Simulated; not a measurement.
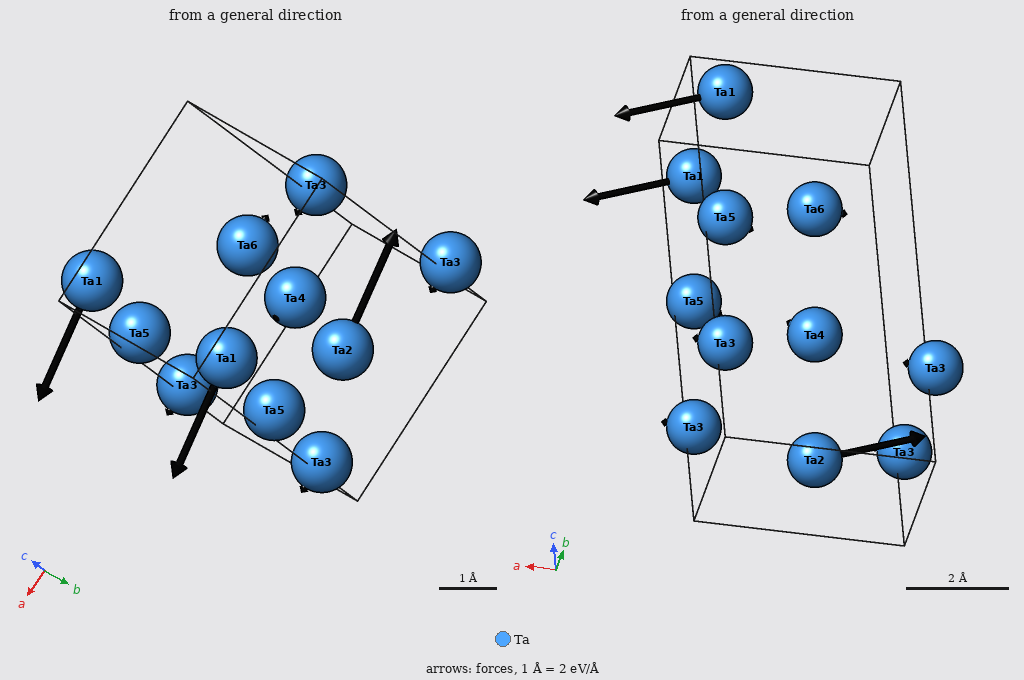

Drawn in the spheres-only manner and seen from two general directions. Lines trace the edges of the simulation cell. The arrows are the computed forces on the atoms.

System: Ta. Setup: unnamed code, DFT r2SCAN, scalar-relativistic, plane waves, PAW; wavefunction cutoff 500 eV, k-points on an 11×16×6 grid, Gaussian smearing of 0.15 eV, no spin polarisation.

### Are the forces small enough to call this converged?

No. The atoms still feel forces of up to about 3.8 eV/Å, far above a usual threshold of 0.01 to 0.03 eV/Å.

### On which atom is the force largest?

Ta1 and Ta2, about 3.8 eV/Å.

The model was built from a structure as deposited in the Crystallography Open Database. The cell was then strained or its atoms displaced on purpose. The program was used for an electronic-structure calculation on it.

The r2SCAN single point behind this (6 atoms in its input) needed 45 s of wall time on 2 threads of Intel Xeon 6975P-C (Granite Rapids), with a peak memory of 1.6 GiB. The host was shared, so the time is rough. The program was a development build.
